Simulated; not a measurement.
```cif
data_structure
_symmetry_space_group_name_H-M 'P 1'
_symmetry_Int_Tables_number 1
_cell_length_a 3.1873
_cell_length_b 3.1873
_cell_length_c 23.6872
_cell_angle_alpha 90.000
_cell_angle_beta 90.000
_cell_angle_gamma 120.000
_cell_volume 208.40
loop_
_atom_site_label
_atom_site_type_symbol
_atom_site_fract_x
_atom_site_fract_y
_atom_site_fract_z
_atom_site_occupancy
O1 O 0.33333 0.66667 0.16887 1
Zn1 Zn 0.66667 0.33333 0.19532 1
O2 O 0.66667 0.33333 0.27764 1
Zn2 Zn 0.33333 0.66667 0.30408 1
O3 O 0.33333 0.66667 0.39001 1
Zn3 Zn 0.66667 0.33333 0.41021 1
O4 O 0.66667 0.33333 0.49894 1
Zn4 Zn 0.33333 0.66667 0.51451 1
H1 H 0.33333 0.16667 0.57665 1
```

A point of a scan over the structure, not its minimum; not relaxed (largest force 2.0 eV/Å); the SCF solution may not be the lowest one; PAW files of the earlier set (soft_1); the program warned that a starting moment wasn't kept; spin-polarised.

Theory: DFT LDA, scalar-relativistic, plane waves, PAW.

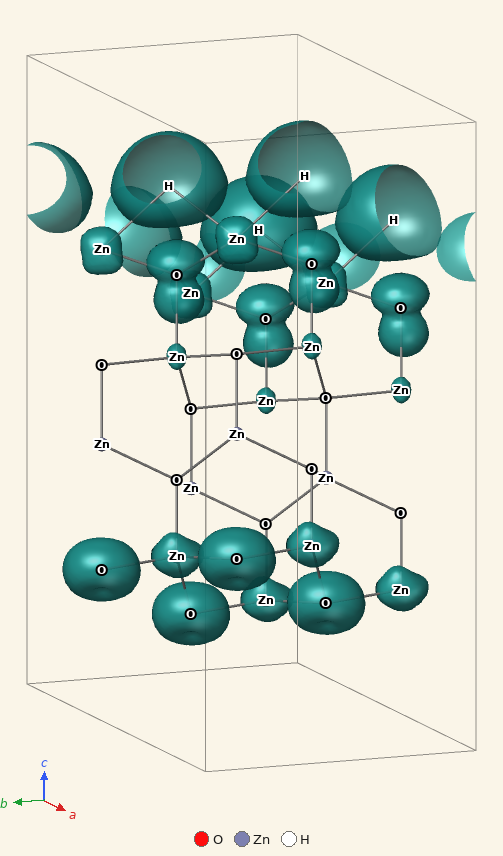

Zn₄HO₄ (slab). Isosurface of the spin density at +0.01 e/Å³ (teal), seen at an oblique angle. Sticks mark near contacts.

Question: Describe the spin distribution.

Answer: The largest spin moments sit on H: +0.4 μB in one cell of 9 atoms, with smaller moments on other sites: O (up to +0.11 μB): with much of the spin spread outside that site. The cell of the calculation (9 atoms) carries 0.8 μB of net spin moment.

Time and hardware: the LDA relaxation behind this (9 atoms in its input) took 14 min of wall time on 4 threads of Arm Neoverse N1, with a peak memory of 1.3 GiB. The command was `dft run input.yaml --threads 4 --pin off --max-ram 12288MiB --backend cpu --events-out ev --progress --plain --runs-dir out`. The host was shared, so the time is rough. The program was a development build.
